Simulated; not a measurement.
System: SnS, space group Pnma (No. 62).

The given structure:
```
CELL_PARAMETERS angstrom
11.20000 0.00000 0.00000
0.00000 3.98700 0.00000
0.00000 0.00000 4.33400
ATOMIC_POSITIONS crystal
Sn 0.88060 0.75000 0.88020
Sn 0.61940 0.25000 0.38020
Sn 0.38060 0.75000 0.61980
Sn 0.11940 0.25000 0.11980
S 0.14920 0.75000 0.52070
S 0.35080 0.25000 0.02070
S 0.64920 0.75000 0.97930
S 0.85080 0.25000 0.47930
```

Method: plane-wave DFT, no spin polarisation; energies at scaled volumes of the given cell, shape and fractions fixed, counted from the fit's minimum, third-order Birch-Murnaghan fit. Level: LDA.

| setting | value |
| --- | --- |
| k mesh | 3×7×6 |
| occupations | Fermi–Dirac |
| smearing width | 0.05 eV |
| potentials | built-in PAW |
| wave cutoff | 420 eV |
| density cutoff | 1680 eV |

Predict the energy and pressure against volume. The volume takes the values 22.74, 23.22, 23.71, 24.19, 24.68, 25.16, 25.64 Å³/atom.

A third-order Birch–Murnaghan fit gives V0 = 23.26 Å³/atom, B0 = 65.5 GPa and B′ = 4.3. The energy is 2.45 meV/atom at volume 22.74 Å³/atom and 42.08 meV/atom at 25.64 Å³/atom; the lowest computed point is at volume 23.22 Å³/atom (0.01 meV/atom), and no other minimum shows. The pressure falls from 1.55 GPa at volume 22.74 Å³/atom to −5.19 GPa at 25.64 Å³/atom, and changes sign near 23.26 Å³/atom.

```json
{"volume (Å³/atom)": "22.74", "energy (meV/atom)": "2.45", "pressure (GPa)": "1.55"}
{"volume (Å³/atom)": "23.22", "energy (meV/atom)": "0.01", "pressure (GPa)": "0.10"}
{"volume (Å³/atom)": "23.71", "energy (meV/atom)": "1.72", "pressure (GPa)": "-1.20"}
{"volume (Å³/atom)": "24.19", "energy (meV/atom)": "7.15", "pressure (GPa)": "-2.37"}
{"volume (Å³/atom)": "24.68", "energy (meV/atom)": "15.91", "pressure (GPa)": "-3.41"}
{"volume (Å³/atom)": "25.16", "energy (meV/atom)": "27.66", "pressure (GPa)": "-4.35"}
{"volume (Å³/atom)": "25.64", "energy (meV/atom)": "42.08", "pressure (GPa)": "-5.19"}
```

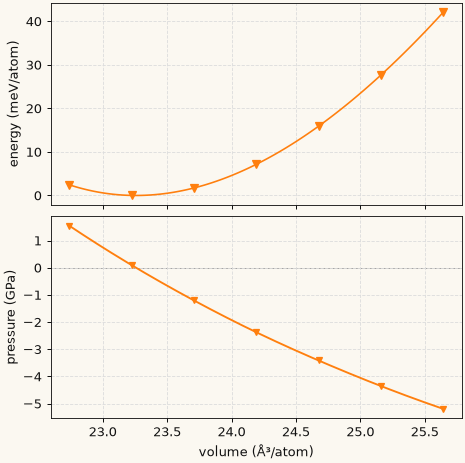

Note: the atomic fractions, and in a volume scan the shape, are frozen while scaling, which makes layered, chain and framework solids too stiff.

The LDA equation of state behind this (8 atoms in its input) needed 91 s of wall time on 2 threads of Arm Neoverse V1. The host was shared with other jobs. The program was a development build.
